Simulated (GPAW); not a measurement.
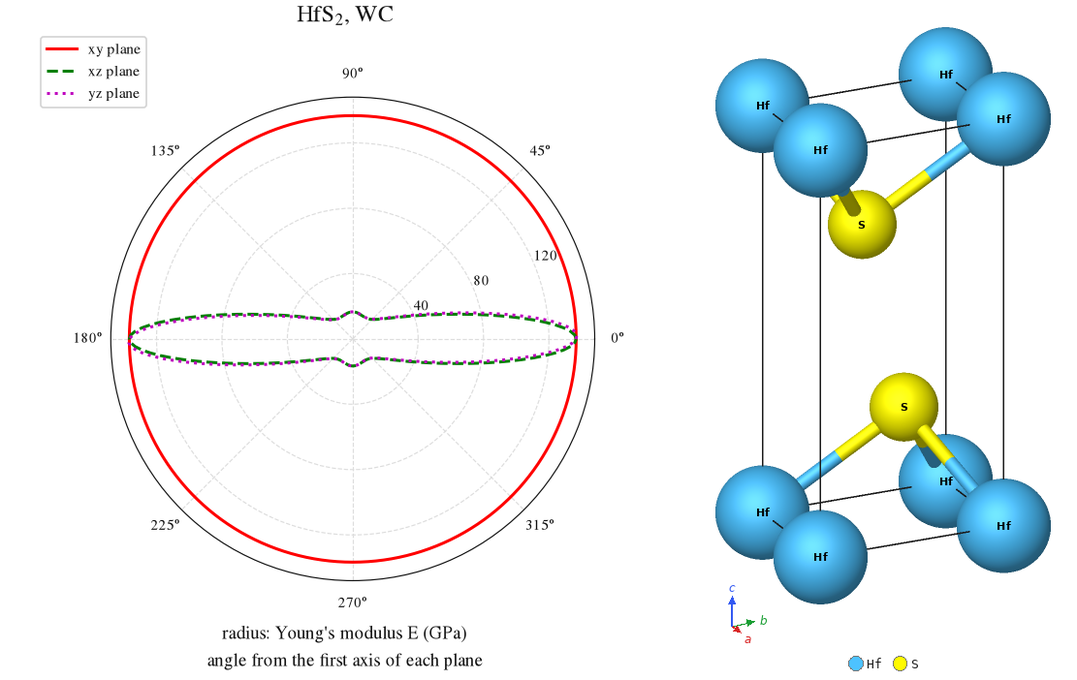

Plotted: Young's modulus as a function of direction in the xy, xz and yz planes for HfS₂, space group P-3m1 (No. 164). The cell is drawn beside the plot.

The given structure:
```yaml
crystal:
  lattice:
    - [3.60301, 0.00000, 0.00000]
    - [-1.80151, 3.12030, 0.00000]
    - [0.00000, 0.00000, 5.92255]
  atoms:
    - { symbol: Hf, position: [0.00000, 0.00000, 0.00000] }
    - { symbol: S, position: [0.33333, 0.66667, 0.24442] }
    - { symbol: S, position: [0.66667, 0.33333, 0.75558] }
```

How it was computed, with GPAW 26.7.0: PAW DFT in plane waves, on a grid or in atomic orbitals, no spin polarisation; elastic constants in Voigt order on the axes of the given cell. Level: WC.

k mesh 6×6×3; occupations Fermi–Dirac; smearing width 0.05 eV; potentials PAW data sets made by gpaw setup for the functional; wave cutoff 600 eV; read at relaxed cell; program settings basis pw, grid held yes.

The cell shown is the relaxed one, at which the result was read.

This calculation gives: bulk modulus 27.0 GPa, shear modulus 21.5 GPa, least Young's modulus over all directions 15.0 GPa and largest 137.1 GPa.

Now the level changes from WC to LDA, and the cell is that level's own (20.75 against 22.19 Å³/atom). How do these quantities change?

The bulk modulus rises from 27.0 to 41.1 GPa (+52 %), the shear modulus rises from 21.5 to 30.2 GPa (+40 %), the least Young's modulus over all directions rises from 15.0 to 35.3 GPa (+135 %) and the largest rises from 137.1 to 147.5 GPa (+7.6 %).

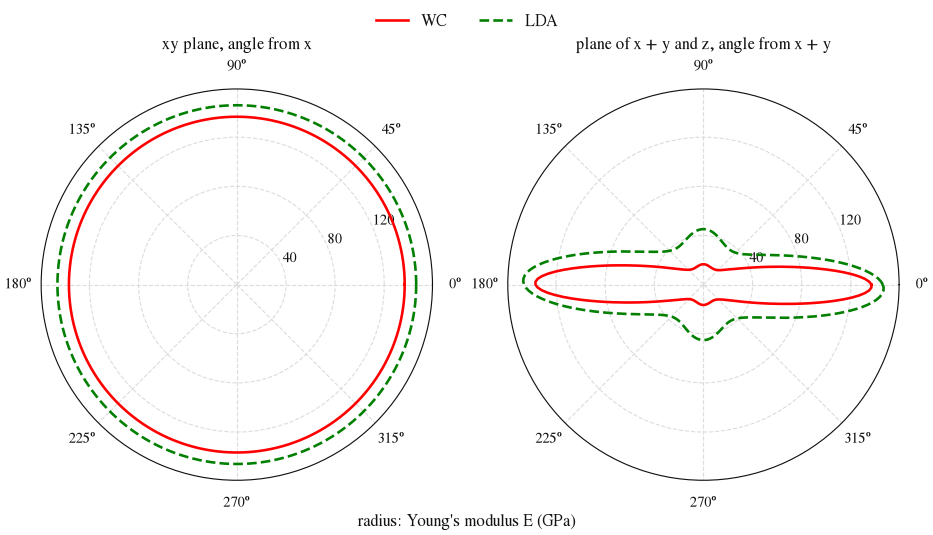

The two results together.

Wall-clock times with 3 atoms in the input: WC elastic-constant run, 13 min on one thread of Arm Neoverse V2; LDA elastic-constant run, 21 min on one thread of Arm Neoverse V1. The times give a sense of scale, and aren't a controlled comparison. The hosts were shared, so the times are rough.
